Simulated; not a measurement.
Run report: ZrS, single-point calculation (part 1 of 2)

- system: ZrS (slab, 22 atoms in the cell)
- method: DFT PBEsol, scalar-relativistic, plane waves, PAW, no spin polarisation

The structure derives from an entry of the Crystallography Open Database. It belongs to a series of runs on one base structure; here: (2 1 1) slab cut from the bulk. Figures and captions count atoms from 1; the log counts them from 0 in places.

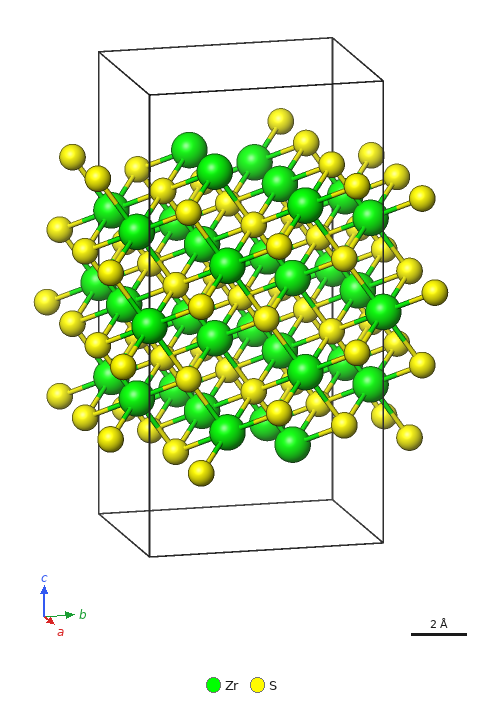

Fig. 1: The structure as given in the input (ball-and-stick view of the 2 × 1 repeat of the cell, with the vacuum cut short, seen slightly off an axis; bonded neighbours outside the cell are drawn too). An atom can appear more than once, as a periodic image.

Input file
```yaml
crystal:
  lattice:
    - [3.6530201933, 0.0, 0.0]
    - [0.0, 8.9480354937, 0.0]
    - [0.0, 0.0, 25.5453609598]
  atoms:
    - { symbol: Zr, position: [0.5, 0.6666666667, 0.2935953816] }
    - { symbol: S, position: [0.5, 0.1666666667, 0.2935953816] }
    - { symbol: Zr, position: [0.0, 0.3333333333, 0.3348763053] }
    - { symbol: S, position: [0.0, 0.8333333333, 0.3348763053] }
    - { symbol: Zr, position: [0.5, 0.0, 0.376157229] }
    - { symbol: S, position: [0.5, 0.5, 0.376157229] }
    - { symbol: Zr, position: [0.0, 0.6666666667, 0.4174381527] }
    - { symbol: S, position: [0.0, 0.1666666667, 0.4174381527] }
    - { symbol: Zr, position: [0.5, 0.3333333333, 0.4587190763] }
    - { symbol: S, position: [0.5, 0.8333333333, 0.4587190763] }
    - { symbol: Zr, position: [0.0, 0.0, 0.5] }
    - { symbol: S, position: [0.0, 0.5, 0.5] }
    - { symbol: Zr, position: [0.5, 0.6666666667, 0.5412809237] }
    - { symbol: S, position: [0.5, 0.1666666667, 0.5412809237] }
    - { symbol: Zr, position: [0.0, 0.3333333333, 0.5825618473] }
    - { symbol: S, position: [0.0, 0.8333333333, 0.5825618473] }
    - { symbol: Zr, position: [0.5, 0.0, 0.623842771] }
    - { symbol: S, position: [0.5, 0.5, 0.623842771] }
    - { symbol: Zr, position: [0.0, 0.6666666667, 0.6651236947] }
    - { symbol: S, position: [0.0, 0.1666666667, 0.6651236947] }
    - { symbol: Zr, position: [0.5, 0.3333333333, 0.7064046184] }
    - { symbol: S, position: [0.5, 0.8333333333, 0.7064046184] }
basis:
  ecutwfc: 420
kpoints:
  mp_grid: { grid: [10, 4, 1] }
hamiltonian:
  xc: pbesol
scf:
  occupations: { method: gaussian, width: 0.1 }
output:
  forces: true
  stress: true
  eigenvalues: true
  write_density: true
  write_potential: true
  elf: true
  volumetric_format: npy
efield:
  axis: 3
  dipole_correction: true
  ramp_width: 0.04
```

Hardware: 2 threads of Intel Xeon @ 2.50GHz (Skylake/Cascade Lake), 32 GiB of memory available, shared host.

Launch command:
```bash
dft run input.yaml --threads 2 --pin off --max-ram 5120MiB --backend cpu --events-out ev --progress --plain --runs-dir out
```

Output
```
Engine: dft, x86_64-unknown-linux-gnu
Pseudopotentials: kind: paw
Pseudopotential: Zr, paw, valence charge 12, recommended cutoff 420 eV (normal), Zr.paw
Pseudopotential: S, paw, valence charge 6, recommended cutoff 420 eV (normal), S.paw
Functional definition: PBEsol
  exchange = pbesol_x
  correlation = pbesol_c
Crystal: 22 atoms, lattice volume = 835.010 Å³
Basis set: ecut = 420 eV, 16281 PW (Γ), exchange–correlation on 50×120×360 points (8 copies of the dense FFT grid, shifted against one another)
Bands: 121, of which v1, the nominal top of the filled ones, is band 99 counted from 1 (98 counted from 0)
Symmetry: 2 space group operations
k-points: 18 of 40 (time reversal used)
Non-local potential: Zr, projectors of the file, l = 0: 3, l = 1: 2, l = 2: 2, l = 3: 2
Non-local potential: S, projectors of the file, l = 0: 2, l = 1: 2, l = 2: 2
PAW form: soft (Blöchl's): semilocal exchange-correlation on the pseudo side does not see the compensation charge
PAW frozen core: Zr, regenerated for the run's functional, and the local potential with it (the file was generated under x = pbe(κ = 0.804, μ = 0.2195149727645171), c = pbe(β = 0.06672455060314922))
PAW frozen core: S, regenerated for the run's functional, and the local potential with it (the file was generated under x = pbe(κ = 0.804, μ = 0.2195149727645171), c = pbe(β = 0.06672455060314922))
PAW one-centre angular grid: Zr, 590 points (default); XC on 64 Gauss nodes
PAW one-centre angular grid: S, 110 points (default); XC on 64 Gauss nodes
Initial density: superposition of atomic densities (neutral atoms: chi_scale 0, normalization atom), corrected by the library's trained network
Initial wavefunctions: pseudopotential atomic-orbital guess
Functional: x = pbesol(κ = 0.804, μ = 0.12345679012345678), c = pbesol(β = 0.046)
SCF iter   1: F=—  HF=-55177.032616 eV  |F-HF|=—  |Δ(HF+E_count)|=         —  Δρ=7.25e-3  dr2=8.17e0  ethr=1.77e-3  p=0.000 e·Å  D=1.40e-13 V/Å  ΔV_dip=-0.00 eV  dr2_dipole=6.88e-7  V_vac-E_F(+/−)=4.15/4.15 eV  ⟨swp⟩=9.2  Hψ=10195  notcnv=0
efield: sawtooth ramp at fractional position 0.9800 (placed from the atoms, in the widest stretch of the axis that holds none; the zero of the levels goes with the place), width 0.0400; the density the first Hamiltonian is built on has a dipole p = 0.000 e·Å; the dipole correction subtracts the counter field D = 1.40e-13 V/Å, which shifts the + side's vacuum level by -0.00 eV against the − side's; the planar-averaged density in the ramp window peaks in size at 7.2e-7 e/Å³
preconditioner: auto → LDOS  [metal: Δε(μ)=0.022 eV  Ē_g=7.352 eV  σ=0.100 eV  W_gap=0.13  n_scr=140 (ndim 8)  ℏωp=13.5 eV  f_vac=0.464  D(μ)=19.38/eV (n_scr^D=118)  β→1.0]
SCF iter   2: F=—  HF=-55176.779997 eV  |F-HF|=—  |Δ(HF+E_count)|=   2.53e-1  Δρ=2.47e-3  dr2=8.04e-2  ethr=1.77e-3  p=-0.000 e·Å  D=-5.28e-7 V/Å  ΔV_dip=0.00 eV  dr2_dipole=6.06e-7  V_vac-E_F(+/−)=3.90/3.90 eV  ⟨swp⟩=2.2  Hψ=2712  notcnv=0  defer=91
SCF iter   3: F=—  HF=-55176.778043 eV  |F-HF|=—  |Δ(HF+E_count)|=   1.95e-3  Δρ=1.05e-3  dr2=1.67e-2  ethr=4.06e-5  p=-0.000 e·Å  D=-4.44e-6 V/Å  ΔV_dip=0.00 eV  dr2_dipole=1.96e-8  V_vac-E_F(+/−)=3.90/3.90 eV  ⟨swp⟩=2.4  Hψ=3850  notcnv=0  defer=180
SCF iter   4: F=—  HF=-55176.775120 eV  |F-HF|=—  |Δ(HF+E_count)|=   2.92e-3  Δρ=2.88e-4  dr2=1.93e-3  ethr=8.44e-6  p=-0.000 e·Å  D=-1.50e-6 V/Å  ΔV_dip=0.00 eV  dr2_dipole=8.98e-9  V_vac-E_F(+/−)=3.89/3.89 eV  ⟨swp⟩=2.6  Hψ=3715  notcnv=0  defer=180
SCF iter   5: F=—  HF=-55176.774844 eV  |F-HF|=—  |Δ(HF+E_count)|=   2.76e-4  Δρ=7.41e-5  dr2=9.12e-5  ethr=9.77e-7  p=-0.000 e·Å  D=-1.21e-6 V/Å  ΔV_dip=0.00 eV  dr2_dipole=8.99e-10  V_vac-E_F(+/−)=3.89/3.89 eV  ⟨swp⟩=2.9  Hψ=3864  notcnv=0  defer=180
SCF iter   6: F=—  HF=-55176.774535 eV  |F-HF|=—  |Δ(HF+E_count)|=   3.09e-4  Δρ=2.85e-5  dr2=2.48e-5  ethr=4.61e-8  p=-0.000 e·Å  D=-5.36e-7 V/Å  ΔV_dip=0.00 eV  dr2_dipole=4.53e-13  V_vac-E_F(+/−)=3.88/3.88 eV  ⟨swp⟩=2.6  Hψ=3579  notcnv=0  defer=167
SCF iter   7: F=—  HF=-55176.774545 eV  |F-HF|=—  |Δ(HF+E_count)|=   9.95e-6  Δρ=1.04e-5  dr2=2.93e-6  ethr=1.25e-8  p=-0.000 e·Å  D=-2.05e-7 V/Å  ΔV_dip=0.00 eV  dr2_dipole=2.04e-11  V_vac-E_F(+/−)=3.88/3.88 eV  ⟨swp⟩=2.2  Hψ=2764  notcnv=0  defer=167
SCF iter   8: F=—  HF=-55176.774547 eV  |F-HF|=—  |Δ(HF+E_count)|=   2.12e-6  Δρ=5.11e-6  dr2=7.21e-7  ethr=1.48e-9  p=-0.000 e·Å  D=-5.86e-8 V/Å  ΔV_dip=0.00 eV  dr2_dipole=2.23e-12  V_vac-E_F(+/−)=3.88/3.88 eV  ⟨swp⟩=2.9  Hψ=3735  notcnv=0  defer=167
SCF iter   9: F=-55176.774547 eV  HF=-55176.774547 eV  |F-HF|=1.48e-9  |Δ(HF+E_count)|=   1.33e-7  Δρ=2.03e-6  dr2=8.56e-8  ethr=5.05e-11  p=-0.000 e·Å  D=-1.99e-8 V/Å  ΔV_dip=0.00 eV  dr2_dipole=7.20e-15  V_vac-E_F(+/−)=3.88/3.88 eV  ⟨swp⟩=22.4  Hψ=20890  notcnv=0
SCF 1 converged in 9 iterations: F = -55176.774547 eV  dr2 = 8.56e-8
  greatest PAW one-centre occupation: 0.996 electrons in one spin orbital (limit 2), on the Zr atom at site 20 (counted from 0), in its partial waves of l = 0
```

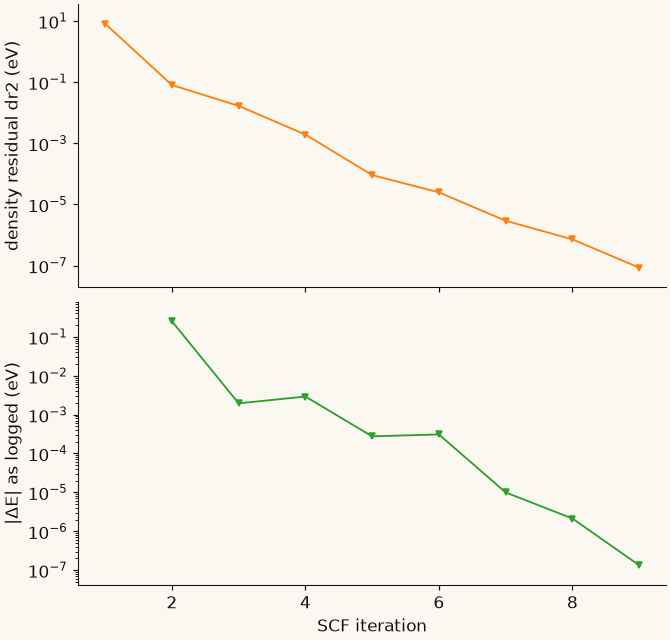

Fig. 2: Convergence of the self-consistent field: density residual dr2 and size of the energy change against the SCF iteration. The residual falls at every step.

```
WARN: The output density's exchange-correlation potential varies sharply where the density is thin. Do not read a vacuum level from v_tot or v_xc, or from such a field of the output density. On a cell that repeats whose density bears no net charge and no dipole along the vacuum's axis use v_es (v_loc + v_h of the components); under efield.dipole_correction with no amplitude use v_es + v_field, which holds any external_charges[].barrier, or the levels of the report's work_function block, which leave it out; under a non-zero efield.amplitude the vacuum is tilted and has no level; on a cell that repeats and bears such a dipole with no correction it is tilted too, and efield.dipole_correction with no amplitude gives each side of its ramp a level where efield: is served; in a cell that repeats whose density bears a net charge (total_charge, or a fill off its count) it is curved and has none; of a slab under crystal.periodic whose density bears no net charge use v_es, which has a level on each side, short of where the two are joined; of another it falls or rises all the way out and has none; of a slab beside external_charges read slab_vacuum_level instead, which it has where they leave it neutral. The grid or the basis barely resolves most such structure, and the values can differ between equally converged runs; as a rule a tighter scf.convergence.dr2_threshold does not remove it. Where the density itself ripples (under the LDA too) a higher basis.ecutwfc lessens it. The files hold the spikes' plane waves up to the density's cutoff. Files: v_tot_of_output_density and the like, and their columns of v_z.tsv (output.write_potential); v_xc_of_output_density and the like, and their columns of v_comp_z.tsv (output.write_potential_components). Measured: with its Gaussian average of σ = 0.25 Å subtracted twice, the exchange-correlation potential is over 0.1 eV at 624 of the grid points where the equally averaged density (valence and model cores) is under 1e-3 e/Å³, and 0.638 eV at the most among them, at an averaged density of 1.6e-7 e/Å³. The input density's (outcome.potential() and, of a run that writes arrays, v_tot and v_xc) is over 0.1 eV, so measured, at 15 points of its own thin density, 0.123 eV at the most. See output.write_potential in the manual, Limitations
SCF converged after 9 iterations
Free energy (F): -55176.774547 eV
Harris-Foulkes:  -55176.774547 eV  (|F-HF|=1.48e-9)
Internal energy: -55176.676910 eV  (E = F + TS)
E sigma→0 (E₀):  -55176.725728 eV
Entropy (-TS):   -0.097637 eV (-4.438 meV/atom)
Fermi energy:    4.773558 eV
Dipole field:    D = -0.000000 V/Å  (p = -0.000000 e·Å, saw-weighted, corrected)
Work function:   Φ+ = 3.8799 eV   Φ− = 3.8799 eV
Levels:          The Fermi level and band energies are counted from a zero that moves with the ramp; work functions are not
--- Per-component energies (eV) ---
  E_band       = -2689.413513
  E_kinetic    = 4875.062780
  E_local      = -144564.618265  (includes V_loc(G=0)·N_el)
  E_nonlocal   = 1205.910984
  E_hartree    = 69911.576333
  E_xc         = -2838.767751
  E_vxc        = -3077.268831  (∫ρ·V_xc dr)
  E_paw        = -38327.642386  (= ΣΔE_a)
  E_vpaw       = -951.628050  (= ΣTr[D̂ρ^β])
  E_aug_tail   = 0.000287  (compensation charges beyond the density's cutoff)
  E_efield     = 0.000000  (sawtooth field / dipole correction)
  E_vefield    = 0.000000  (∫n·V_field dr)
  E_ewald      = 54559.296742
  E_core_change = 2.504367  (= ΣΔE_core)
  E_smearing   = -0.097637  (= −TS)
  E_closure    = 0.000000  (closes the sum)
  Σ components = -55176.774547   (vs F -55176.774547, Δ=0.00e0)
--- Forces (eV/Å), atoms counted from 1 ---
  atom   1  Zr     0.00000000    -0.22276023     2.47375608
  atom   2  S      0.00000000     0.32563816     0.05926903
  atom   3  Zr     0.00000000    -0.26304270     0.38946858
  atom   4  S      0.00000000    -0.11613877    -1.24123537
  atom   5  Zr     0.00000000    -0.06775802    -0.01266229
  atom   6  S      0.00000000     0.49852729    -0.65559127
  atom   7  Zr     0.00000000    -0.19154431    -0.83310070
  atom   8  S      0.00000000     0.16910022    -0.33938851
  atom   9  Zr     0.00000000    -0.11752375    -0.43299928
  atom  10  S      0.00000000    -0.26414792     0.22129314
  atom  11  Zr     0.00000000     0.00000013    -0.00000012
  atom  12  S      0.00000000    -0.00000008     0.00000011
  atom  13  Zr     0.00000000     0.11752356     0.43299962
  atom  14  S      0.00000000     0.26414802    -0.22129327
  atom  15  Zr     0.00000000     0.19154440     0.83310045
  atom  16  S      0.00000000    -0.16910038     0.33938873
  atom  17  Zr     0.00000000     0.06775786     0.01266253
  atom  18  S      0.00000000    -0.49852727     0.65559127
  atom  19  Zr     0.00000000     0.26304282    -0.38946865
  atom  20  S      0.00000000     0.11613876     1.24123545
  atom  21  Zr     0.00000000     0.22276016    -2.47375613
  atom  22  S      0.00000000    -0.32563805    -0.05926928
  max |Σ_I F_I| component: 1.19e-7 eV/Å
--- Stress (GPa, compression-positive) ---
       -1.997789       0.000000       0.000000
        0.000000      -1.827810       0.055264
        0.000000       0.055264      -1.900824
  P = ⅓ Tr σ = -1.9088 GPa (-19.088 kbar)
--- Band table (eV; the first three rows and the last of 18) ---
```

Run time: the PBEsol single point behind this (22 atoms in its input) took 2.8 min (wall time) on 2 threads of Intel Xeon Platinum 8259CL (Skylake/Cascade Lake). The machine was shared, so the time is rough. The program was a development build.
